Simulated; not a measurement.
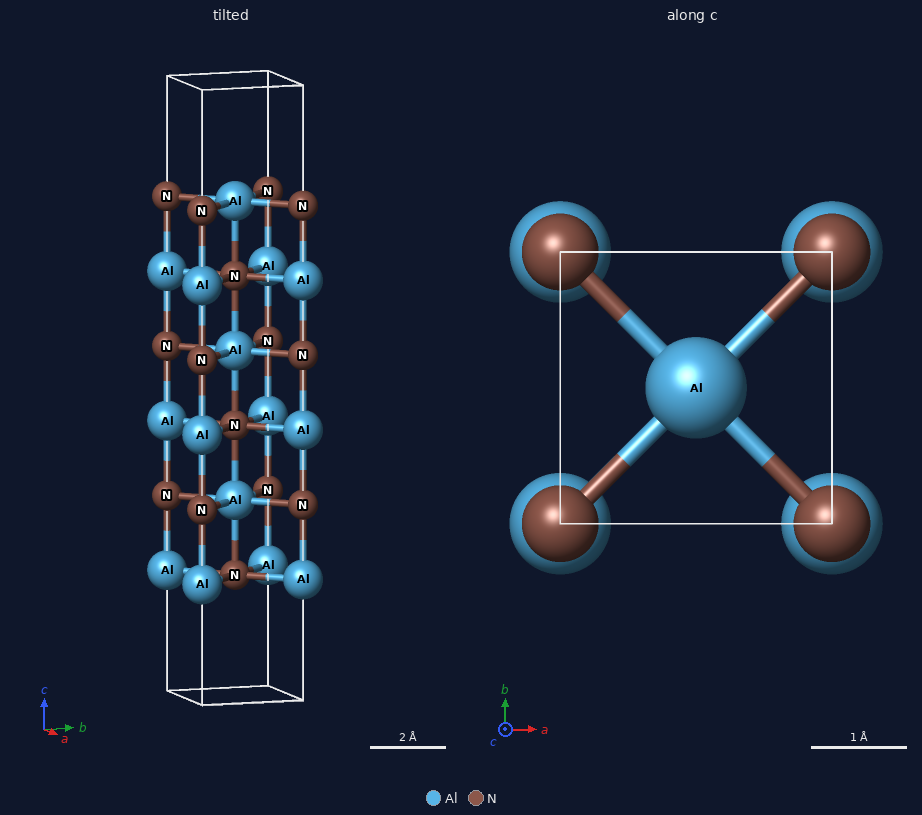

We look at a ball-and-stick model of the crystal slightly off an axis and along the c axis. The wireframe shows the simulation cell.

Describe the crystal.

The formula is AlN. Cell content 6 Al, 6 N; Z = 6. Al takes three kinds of site: two a cell with five N in a square pyramidal arrangement at about 2.0 Å; two a cell with six N in an octahedral arrangement at about 2.0 Å; two a cell with six N in an octahedral arrangement at about 2.0 Å. N takes three kinds of site: two a cell with five Al in a square pyramidal arrangement at about 2.0 Å; two a cell with six Al in an octahedral arrangement at about 2.0 Å; two a cell with six Al in an octahedral arrangement at about 2.0 Å. The contacts within bonding distance build AlN layers parallel to (001).

The structure comes from a structure listed in the Materials Project. The crystal was then opened or pressed together across a cut. A calculation with the program used it as input.

At this level of theory the cell isn't at rest (stretched, at -4 GPa and forces up to 0.9 eV/Å), so its distances can differ from those at equilibrium, the more so the softer the solid.

Cost: the PBEsol single point behind this (12 atoms in its input) took 5.9 s (wall time) on 2 threads of Arm Neoverse V2, with a peak memory of 0.42 GiB. The command was `dft run input.yaml --threads 2 --pin off --max-ram 5120MiB --backend cpu --events-out ev --progress --plain --runs-dir out`. The host was shared, and the program was a development build.
